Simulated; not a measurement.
System: Ti₂AlC, space group P6_3/mmc (No. 194).

Starting cell:
```xyz
8
Lattice="3.0130 0.0000 0.0000 -1.5065 2.6093 0.0000 0.0000 0.0000 13.5233" Properties=species:S:1:pos:R:3 pbc="T T T"
Ti    0.0000    1.7396    1.1320
Ti    1.5065    0.8698    7.8937
Ti    1.5065    0.8698   12.3913
Ti    0.0000    1.7396    5.6297
Al    0.0000    1.7396   10.1425
Al    1.5065    0.8698    3.3808
C     0.0000    0.0000    0.0000
C     0.0000    0.0000    6.7617
```

Method: harmonic phonon frequencies at the irreducible points of a q mesh with atoms at rest in the given cell, q in fractions of the reciprocal cell vectors, no long-range term at q = 0, imaginary frequencies are negative, the first points where there are many; plane waves with PAW datasets. Level: LDA, no spin polarisation.

wave cutoff 420 eV; k mesh 12×12×4; occupations Fermi–Dirac; smearing width 0.15 eV; pressure 0 GPa; phonon method linear response; q mesh 3×3×1.

Predict the phonon frequencies at several wave vectors (in fractions of the reciprocal vectors of the given cell).

No frequency is imaginary, so the structure is stable to these displacements at the wave vectors computed. The highest mode among the wave vectors computed lies at 693.7 cm⁻¹, at (0.33 0.33 0).

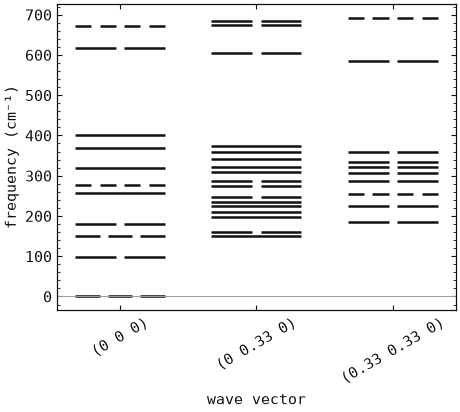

Imaginary frequencies are drawn as negative.

Note: metal sensitive to the k mesh.

Time and hardware: the LDA phonon run behind this took 20 min of wall time on 4 threads of Intel Xeon at 2.5 GHz (Skylake/Cascade Lake), with a peak memory of 3.4 GiB. The command was `dft run input.yaml --threads 4 --pin off --max-ram 12288MiB --backend cpu --events-out ev --progress --plain --runs-dir out`. The host was shared, and the program was a development build.
